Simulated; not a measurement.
Single-point calculation of TaC

TaC (Fm-3m, 2 atoms in the cell), computed with DFT, r2SCAN, dispersion d3bj, plane waves, PAW, no spin polarisation.

The structure derives from an entry of the Crystallography Open Database. Figures and captions count atoms from 1; the log counts them from 0 in places.

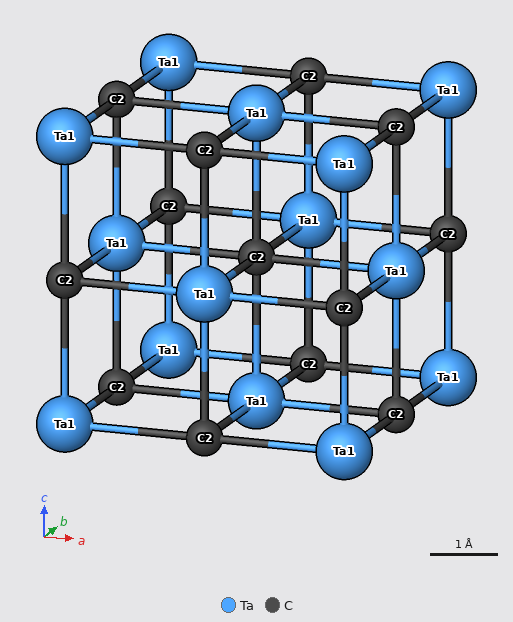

Figure 1. The structure as given in the input (ball-and-stick view of the cell 4 times as large as that of the calculation, set on its symmetry axes, seen slightly off an axis; atoms are numbered from 1 in the order of the input). An atom can appear more than once, as a periodic image. Near neighbours in the periodic cell (some may lie outside the picture): Ta has 6 C at 2.23 Å; C has 6 Ta at 2.23 Å.

Input
```yaml
crystal:
  lattice:
    - [0.0, 2.23117479779, 2.23117479779]
    - [2.23117479779, 0.0, 2.23117479779]
    - [2.23117479779, 2.23117479779, 0.0]
  atoms:
    - { symbol: Ta, position: [0.0, 0.0, 0.0] }
    - { symbol: C, position: [0.5, 0.5, 0.5] }
kpoints:
  mp_grid: { grid: [16, 16, 16] }
scf:
  occupations: { method: tetrahedron }
hamiltonian:
  xc: r2scan
  pseudopotentials: { kind: paw }
  dispersion: d3bj
output:
  forces: true
  stress: true
  eigenvalues: true
  eigenstates:
    nscf_kmesh: { grid: [20, 20, 20] }
    de_dk: true
    e_range: [-14, 14]
  optics:
    e_range: [0, 20]
    de: 0.2
    sigma: 0.15
    bands: { spectra_wanted_up_to: 20 }
    nscf_kmesh: { grid: [20, 20, 20] }
    drude_damping: 0.1
checkpoint:
  write: ck
  write_wavefunctions: false
```

Machine: 1 thread of Intel Xeon (Granite Rapids), 64 GiB of memory available, shared host.

Run as:
```bash
dft run input.yaml --threads 1 --pin off --max-ram 3072MiB --backend cpu --events-out ev --progress --plain --runs-dir out
```

Output
```
Warning: output.forces, output.stress, relax.cell or npt_langevin: where a Kohn–Sham band that disperses or a degenerate level is filled in part under the method tetrahedron, the forces or the stress that this run publishes need not agree with its energy (scf.occupations.method in the input reference, under Limitations); prefer a smearing scheme for the forces or the stress
Warning: the engine holds no damping parameters fitted to this dispersion correction and functional, so the run takes those fitted to r2scan beside the three-body term, which d3bj leaves out (hamiltonian.dispersion, under Limitations)
Engine: dft, x86_64-unknown-linux-gnu
Pseudopotentials: kind: paw
Pseudopotential: Ta, paw, valence charge 13, recommended cutoff 500 eV (meta_gga), Ta.paw
Pseudopotential: C, paw, valence charge 4, recommended cutoff 500 eV (meta_gga), C.paw
Functional definition: r2SCAN
  parameter k0 = 0.174
  parameter k1 = 0.065
  parameter a1 = 4.9479
  exchange = r2scan_x(k0 = k0, k1 = k1, a1 = a1)
  correlation = r2scan_c
Crystal: 2 atoms, lattice volume = 22.214 Å³
Basis set: ecut = 500 eV, 537 PW (Γ), exchange–correlation on 96×96×96 points (64 copies of the dense FFT grid, shifted against one another)
Bands: 13, of which v1, the nominal top of the filled ones, is band 9 counted from 1 (8 counted from 0)
Symmetry: 48 space group operations
Space group: Fm-3m (ITA 225), of the structure as read, at distance tolerance 2.8e-5 Å
k-points: 145 of 4096
Non-local potential: Ta, projectors of the file, l = 0: 3, l = 1: 2, l = 2: 2, l = 3: 1
Non-local potential: C, projectors of the file, l = 0: 2, l = 1: 2, l = 2: 1
PAW form: soft (Blöchl's): semilocal exchange-correlation on the pseudo side does not see the compensation charge
PAW frozen core: Ta, regenerated for the run's functional (the file was generated under x = pbe(κ = 0.804, μ = 0.2195149727645171), c = pbe(β = 0.06672455060314922))
PAW frozen core: C, regenerated for the run's functional (the file was generated under x = pbe(κ = 0.804, μ = 0.2195149727645171), c = pbe(β = 0.06672455060314922))
PAW one-centre angular grid: Ta, 590 points (default); XC on 160 Gauss nodes
PAW one-centre angular grid: C, 302 points (default); XC on 239 of its mesh's 2573 points in the sphere
Initial density: superposition of atomic densities (neutral atoms: chi_scale 0, normalization atom), corrected by the library's trained network
Initial wavefunctions: pseudopotential atomic-orbital guess
Functional: x = r2scan, c = r2scan; τ floored in thin density (d = 2e-4 eV/Å³)
SCF iter   1: F=—  HF=-10197.747936 eV  |F-HF|=—  |Δ(HF+E_count)|=         —  Δρ=6.86e-3  dr2=4.48e-3  dr2_τ=1.53e-1  ethr=1.77e-3  ⟨swp⟩=6.1  Hψ=10793  notcnv=0
preconditioner: auto → none  [metal: no gap  n_scr=8 (ndim 8)  ℏωp=23.6 eV  f_vac=0.000  sad-step TF]
SCF iter   2: F=—  HF=-10197.794222 eV  |F-HF|=—  |Δ(HF+E_count)|=   4.63e-2  Δρ=5.43e-3  dr2=4.37e-3  dr2_τ=2.25e-4  ethr=2.63e-5  ⟨swp⟩=2.5  Hψ=4514  notcnv=0  defer=34
SCF iter   3: F=—  HF=-10197.795688 eV  |F-HF|=—  |Δ(HF+E_count)|=   1.47e-3  Δρ=3.17e-3  dr2=1.87e-3  dr2_τ=2.95e-4  ethr=2.57e-5  ⟨swp⟩=2.1  Hψ=3135  notcnv=0  defer=34
SCF iter   4: F=—  HF=-10197.795624 eV  |F-HF|=—  |Δ(HF+E_count)|=   6.39e-5  Δρ=2.23e-3  dr2=1.24e-3  dr2_τ=6.24e-5  ethr=1.10e-5  ⟨swp⟩=2.0  Hψ=3006  notcnv=0  defer=34
SCF iter   5: F=—  HF=-10197.795550 eV  |F-HF|=—  |Δ(HF+E_count)|=   7.41e-5  Δρ=1.55e-4  dr2=2.90e-6  dr2_τ=4.17e-7  ethr=7.27e-6  ⟨swp⟩=2.0  Hψ=3060  notcnv=0  defer=34
SCF iter   6: F=—  HF=-10197.795553 eV  |F-HF|=—  |Δ(HF+E_count)|=   2.94e-6  Δρ=2.67e-5  dr2=1.33e-7  dr2_τ=6.07e-8  ethr=1.71e-8  ⟨swp⟩=2.3  Hψ=3741  notcnv=0  defer=34
SCF iter   7: F=—  HF=-10197.795553 eV  |F-HF|=—  |Δ(HF+E_count)|=   6.80e-7  Δρ=1.44e-5  dr2=5.29e-8  dr2_τ=2.95e-9  ethr=7.82e-10  ⟨swp⟩=2.7  Hψ=3570  notcnv=0  defer=34
SCF iter   8: F=—  HF=-10197.795553 eV  |F-HF|=—  |Δ(HF+E_count)|=   3.13e-7  Δρ=7.05e-6  dr2=1.30e-8  dr2_τ=4.81e-10  ethr=3.11e-10  ⟨swp⟩=2.0  Hψ=3027  notcnv=0  defer=34
SCF iter   9: F=—  HF=-10197.795553 eV  |F-HF|=—  |Δ(HF+E_count)|=   1.92e-7  Δρ=1.61e-6  dr2=6.74e-10  dr2_τ=2.33e-11  ethr=7.66e-11  ⟨swp⟩=2.0  Hψ=3099  notcnv=0  defer=34
SCF iter  10: F=-10197.795553 eV  HF=-10197.795553 eV  |F-HF|=1.82e-12  |Δ(HF+E_count)|=   5.32e-8  Δρ=4.96e-8  dr2=2.30e-13  dr2_τ=1.70e-13  ethr=1.00e-12  ⟨swp⟩=5.5  Hψ=10235  notcnv=0
SCF 1 converged in 10 iterations: F = -10197.795553 eV  dr2 = 2.30e-13
  greatest PAW one-centre occupation: 0.998 electrons in one spin orbital (limit 2), on the Ta atom at site 0 (counted from 0), in its partial waves of l = 0
```

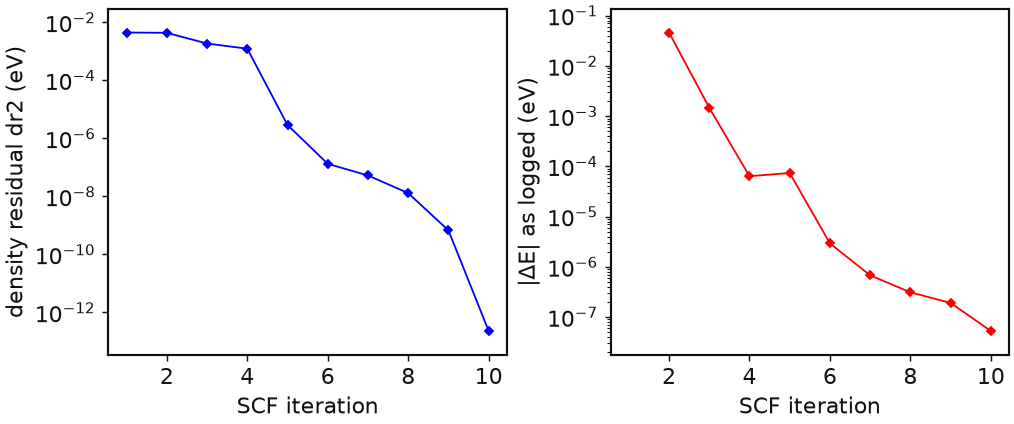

Figure 2. Convergence of the self-consistent field: density residual dr2 and size of the energy change against the SCF iteration. The residual falls at every step.

```
NSCF: frozen V_eff on 256 k-points
NSCF: frozen V_eff on 256 k-points
SCF converged after 10 iterations
Stability not checked: this state was not tested for a lower state beside it, because cold or Methfessel-Paxton smearing, or corrected tetrahedra, fill the levels in a way that the test cannot read (fill_not_monotonic; see scf.lower_state_search)
Free energy (F): -10197.795553 eV
Harris-Foulkes:  -10197.795553 eV  (|F-HF|=1.82e-12)
Internal energy: -10197.795532 eV  (E = F + TS)
E sigma→0 (E₀):  -10197.795553 eV
Entropy (-TS):   -0.000020 eV (-0.010 meV/atom)
Fermi energy:    20.014791 eV
--- Per-component energies (eV) ---
  E_band       = -80.724573
  E_kinetic    = 457.953349
  E_local      = -555.906240  (includes V_loc(G=0)·N_el)
  E_nonlocal   = 40.690929
  E_hartree    = 189.288814
  E_xc         = -253.402907
  E_vxc        = -289.151083  (∫ρ·V_xc dr)
  E_paw        = -8523.812947  (= ΣΔE_a)
  E_vpaw       = -127.291252  (= ΣTr[D̂ρ^β])
  E_aug_tail   = 0.000086  (compensation charges beyond the density's cutoff)
  E_vtau       = 14.402008  (kinetic-family band-sum trace: ∫τ·v_τ [+ j·A + Jᵃ·Aᵃ] dr)
  E_ewald      = -1551.392977
  E_disp       = -0.432584  (pairwise vdW)
  E_core_change = -0.781054  (= ΣΔE_core)
  E_smearing   = -0.000020  (= −TS)
  E_closure    = 0.000000  (closes the sum)
  Σ components = -10197.795553   (vs F -10197.795553, Δ=0.00e0)
--- Forces (eV/Å), atoms counted from 1 ---
  atom   1  Ta    -0.00000000     0.00000000     0.00000000
  atom   2  C      0.00000000    -0.00000000     0.00000000
  max |Σ_I F_I| component: 2.04e-30 eV/Å
--- Stress (GPa, compression-positive) ---
       -3.219901      -0.000000      -0.000000
        0.000000      -3.219901       0.000000
        0.000000       0.000000      -3.219901
  P = ⅓ Tr σ = -3.2199 GPa (-32.199 kbar)
--- Band table (eV; the first three rows and the last of 145) ---
  k-point 0: bands = ["-50.8051", "-16.4045", "-16.4045", "-16.4045", "4.3023", "18.6365", "18.6365", "18.6365", "19.3542", "19.3542", "19.3542", "20.6115", "20.6115"]
  k-point 1: bands = ["-50.8032", "-16.4341", "-16.4074", "-16.4074", "4.4141", "17.9514", "18.2902", "18.2902", "19.0760", "19.0760", "19.7960", "21.4623", "21.4623"]
  k-point 2: bands = ["-50.7979", "-16.5175", "-16.4155", "-16.4155", "4.7412", "16.8479", "17.3401", "17.3401", "19.3009", "19.3009", "20.2656", "22.8552", "22.8552"]
  k-point 144: bands = ["-50.7396", "-16.8550", "-16.8550", "-16.6697", "7.2787", "14.3867", "14.6982", "14.6982", "21.6492", "21.6492", "24.1907", "25.1682", "26.4269"]
--- Fermi surface from the table of eigenstates, both spin states counted (twice the sheets' area in a run without spin) ---
  How far the three rows differ hints at the mesh's error and does not bound it.
  reading                E - E_F (eV)   area (Å⁻²)  resistivity times mean free path along x, y, z (Ω·m²), under one mean free path over the surface
  by tetrahedra               -0.0078       43.589  7.0135e-16  7.0135e-16  7.0135e-16
  by the states' slopes       -0.0293       43.384  7.0467e-16  7.0467e-16  7.0467e-16
  on every second point        0.0278       42.490  7.1950e-16  7.1950e-16  7.1950e-16
```

Key numbers

```json
{"quantity": "outcome", "value": "converged"}
{"quantity": "space group (tolerance 0.01 Å)", "value": "Fm-3m (225)"}
{"quantity": "electrons treated", "value": "17"}
{"quantity": "free energy", "value": "−10197.7956 eV"}
{"quantity": "Fermi energy", "value": "20.015 eV"}
{"quantity": "pressure", "value": "−3.22 GPa"}
{"quantity": "largest force (length of the vector)", "value": "under 0.001 eV/Å"}
{"quantity": "wall time", "value": "11 s"}
{"quantity": "peak memory", "value": "0.42 GiB"}
```

Remarks

Settings chosen away from the usual ones: scf.occupations.width = null, scf.occupations.method = "tetrahedron", hamiltonian.dispersion = "d3bj". Notes on the run: the optical spectrum is taken on partly filled bands; forces and stress from tetrahedron occupations may miss the slope of the energy; the dispersion correction has no parameters fitted for this combination and takes those fitted for r2SCAN with other terms. Spin–orbit coupling is left out, which matters for Ta.
